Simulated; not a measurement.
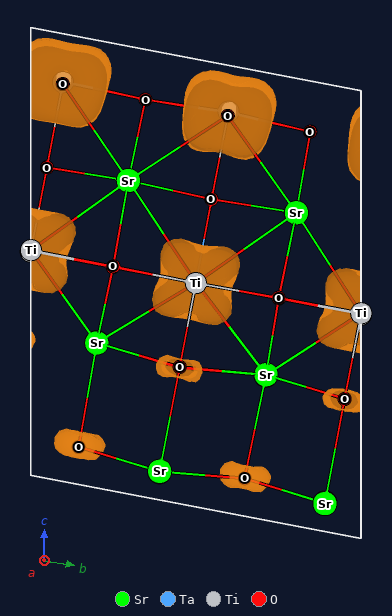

*Ta on a titanium site in Sr3Ti2O7 (48-site supercell, relaxed). Density of the Kohn–Sham states between −0.25 and +0.25 eV from the Fermi level, scaled to one electron: orange surface at 0.004 1/Å³, in the supercell (defect at the centre) seen along the a axis.*

Host space group I4/mmm; k mesh 2×2×1, Gaussian smearing of 0.05 eV; spin-polarised. Periodic copies of the defect are only 7.8 Å apart, so its states may overlap. The defect started at one place with small seeded moments; other sites and spin states weren't tried.

Level of theory: DFT PBE, scalar-relativistic, plane waves, PAW.

Core electrons are frozen (PAW), so the fields are smoothed inside the atomic spheres.

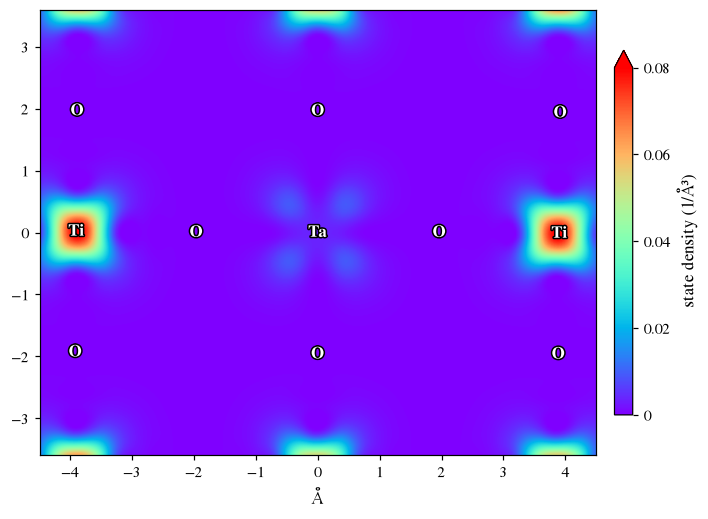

Also shown: a map on a plane through the defect site (centre) and two of its neighbours; periodic copies of the defect may show near the edges.

Is this a localised defect state, and where does it sit?

Answer. The summed density of these states is spread over much of the cell: about 10 % lies on the seven atoms within 2.1 Å of the site, out of 48. The largest shares are on one Ti atom 6.8 Å from the site (10 %), three Ti atoms 5.6 Å from the site (25 % together), one Ti atom 4.0 Å from the site (10 %) and two Ti atoms 3.9 Å from the site (15 % together).
Shares are sums over atomic cells sized by the Bader volumes.
Semilocal functionals often fail to trap an extra electron as a polaron in such oxides.
Projected on a minimal set of atomic orbitals, a measure other than the cells, its character is Ti 3d (90 %).
The window holds 1.5 one-electron states a cell.
The perfect supercell's gap on this k mesh is 2.0 eV (semilocal functionals narrow gaps, and a coarse mesh can miss the band edges).
The defect cell has no gap at its Fermi level, and these states belong to a host band.

Run times: 7.1 min (state densities), 19 s (perfect supercell) and 4.9 min (neutral defect), on 4 threads of Arm Neoverse N1, with other jobs on the host.
